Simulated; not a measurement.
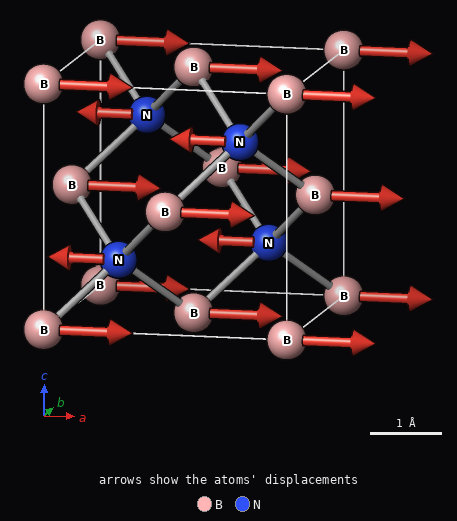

The lowest optical mode of a crystal of BN relaxed at 25 GPa, space group F-43m (No. 216), at the zone centre. Displacements are drawn as red arrows; their common scale and sign are arbitrary. The picture is a ball-and-stick view of the conventional cell (4 times the calculation's cell), seen slightly off an axis. Lengths and directions refer to the drawn axes.

Theory: DFT PBE, scalar-relativistic, plane waves, PAW. Settings: plane-wave cutoff 420 eV; k-point mesh 12 × 12 × 12; occupations fixed; target pressure 25 GPa; no spin polarisation.

Frequencies are those without the non-analytic (LO–TO) term.

Q: Is the structure stable against all modes at this point?

A: Yes: this softest mode has a real frequency, and so have all others here. That speaks for this wave vector alone: the rest of the zone isn't judged here. This is the T₂ mode (triply degenerate; one member of the set is drawn) at 33.1 THz, the only optical level, infrared- and Raman-active by symmetry. The B sublattice moves against the N sublattice, along a; the kinetic energy is shared as B 56 %, N 44 %. Its infrared intensity is 40 (D/Å)²/amu for the set. The value is the transverse one; the longitudinal partner lies at 1335 cm⁻¹.

Timing: the PBE phonon run behind this needed 10 s of wall time on one thread of Intel Xeon Platinum 8375C (Ice Lake), with a peak memory of 0.43 GiB. The command was `dft run input.yaml --threads 1 --pin off --max-ram 3072MiB --backend cpu --events-out ev --progress --plain --runs-dir out`. The host was shared, so the time is rough. The program was a development build.
